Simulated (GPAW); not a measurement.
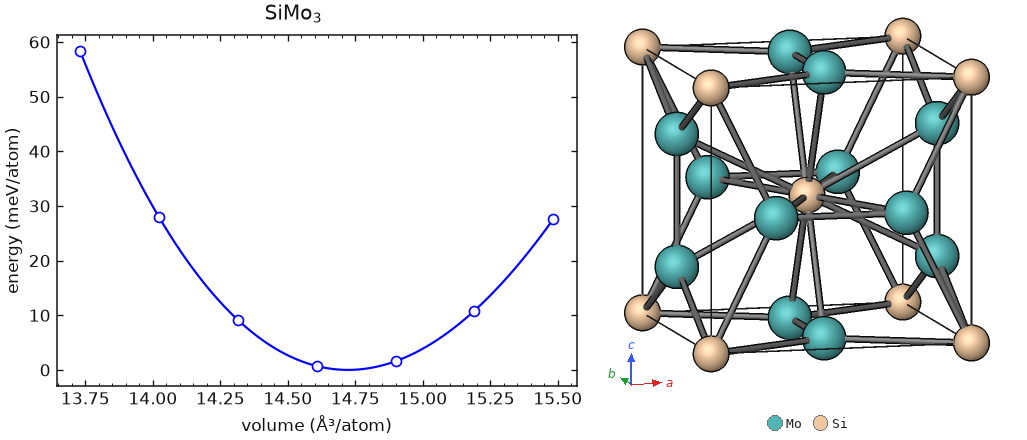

Plotted: energy against volume for SiMo₃, space group Pm-3n (No. 223). The conventional cell is drawn beside the plot.

The given structure:
```cif
data_structure
_symmetry_space_group_name_H-M 'P 1'
_symmetry_Int_Tables_number 1
_cell_length_a 4.8890
_cell_length_b 4.8890
_cell_length_c 4.8890
_cell_angle_alpha 90.000
_cell_angle_beta 90.000
_cell_angle_gamma 90.000
_cell_volume 116.86
loop_
_atom_site_label
_atom_site_type_symbol
_atom_site_fract_x
_atom_site_fract_y
_atom_site_fract_z
_atom_site_occupancy
Mo1 Mo 0.00000 0.50000 0.25000 1
Mo2 Mo 0.00000 0.50000 0.75000 1
Mo3 Mo 0.50000 0.25000 0.00000 1
Mo4 Mo 0.75000 0.00000 0.50000 1
Mo5 Mo 0.50000 0.75000 0.00000 1
Mo6 Mo 0.25000 0.00000 0.50000 1
Si1 Si 0.50000 0.50000 0.50000 1
Si2 Si 0.00000 0.00000 0.00000 1
```

Method: PAW DFT in plane waves, on a grid or in atomic orbitals, no spin polarisation; energies at scaled volumes of the given cell, shape and fractions fixed, counted from the fit's minimum, third-order Birch-Murnaghan fit (GPAW 26.7.0). Level: PBE.

```tsv
setting	value
k mesh	5×5×5
occupations	Fermi–Dirac
smearing width	0.05 eV
potentials	GPAW PAW data sets (gpaw data 1.2.1)
wave cutoff	600 eV
program settings	basis pw
```

This calculation gives: equilibrium volume 14.72 Å³/atom and bulk modulus 246 GPa.

Now the level changes from PBE to LDA. Predict the effect.

The equilibrium volume falls from 14.72 to 14.04 Å³/atom (−4.6 %) and the bulk modulus rises from 246 to 278 GPa (+13 %). As usual, the local density approximation binds more tightly than this gradient-corrected functional.

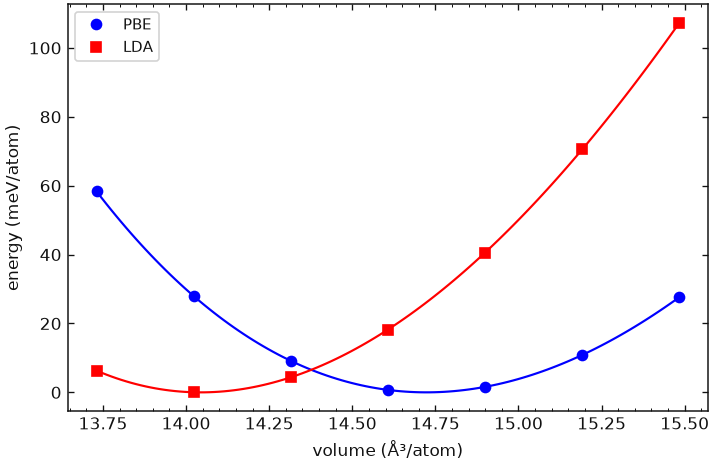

The two results together.

V0 and the bulk modulus come from third-order Birch–Murnaghan fits.

Wall times with 8 atoms in the input: LDA equation of state, 8 min; PBE equation of state, 8 min. They ran on one thread of Arm Neoverse V2. The times give a sense of scale, and aren't a controlled comparison. The hosts were shared with other jobs, which can slow a run.
